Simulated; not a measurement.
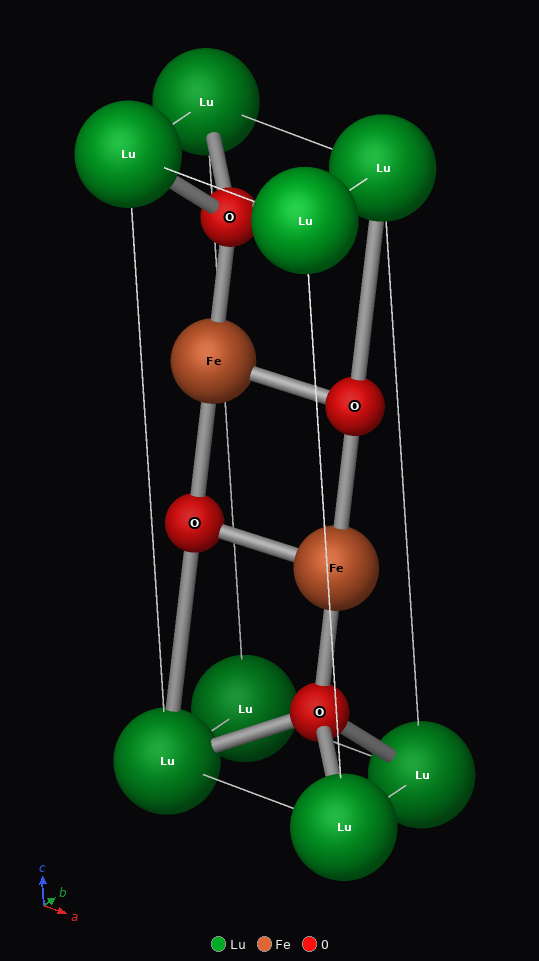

Structure drawing (ball-and-stick), viewed slightly off an axis. One simulation cell is framed, with atoms on its boundary repeated.

```yaml
crystal:
  lattice:
    - [3.45146, 0.00000, 0.00000]
    - [-1.72573, 2.98905, 0.00000]
    - [0.00000, -1.99270, 8.45326]
  atoms:
    - { symbol: Lu, position: [0.00000, 0.00000, 0.00000] }
    - { symbol: Fe, position: [0.21518, 0.43036, 0.64554] }
    - { symbol: Fe, position: [0.78482, 0.56964, 0.35446] }
    - { symbol: O, position: [0.12810, 0.25620, 0.38430] }
    - { symbol: O, position: [0.87190, 0.74380, 0.61570] }
    - { symbol: O, position: [0.29260, 0.58520, 0.87780] }
    - { symbol: O, position: [0.70740, 0.41480, 0.12220] }
```

Computational set-up: DFT, PAW plane waves, PBEsol, 420 eV cutoff, an 8×8×8 mesh of k-points, Fermi-Dirac smearing of 0.011 eV, no spin polarisation (a spin-restricted run, not always the ground state). The pressure of the cell is -20 GPa.

Predict the Bader charges.

Answer. Lu +2.14 e; Fe +1.27 e; O -1.29 to -1.05 e.

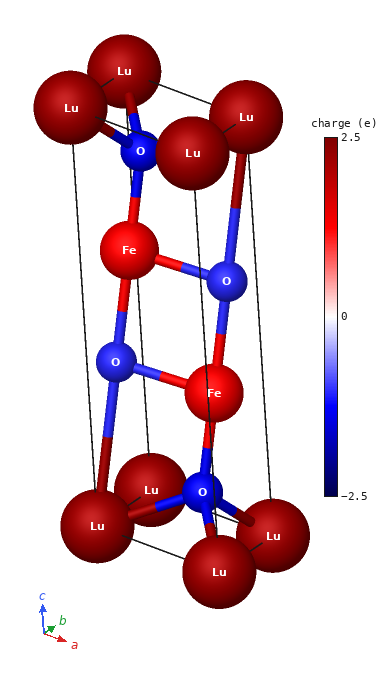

The atoms coloured by those charges.

Origin: a structure as deposited in the Crystallography Open Database, scaled to 101.0 % of the listed volume; unrelaxed. A calculation with the program used it as input.

At this level of theory the cell isn't at rest (stretched, at -20 GPa and force components up to 0.8 eV/Å), so its distances can differ from those at equilibrium, the more so the softer the solid.

Time and hardware: the run behind this (7 atoms in its input) took 73 s of wall time on one thread (processor not recorded). The program was a development build.
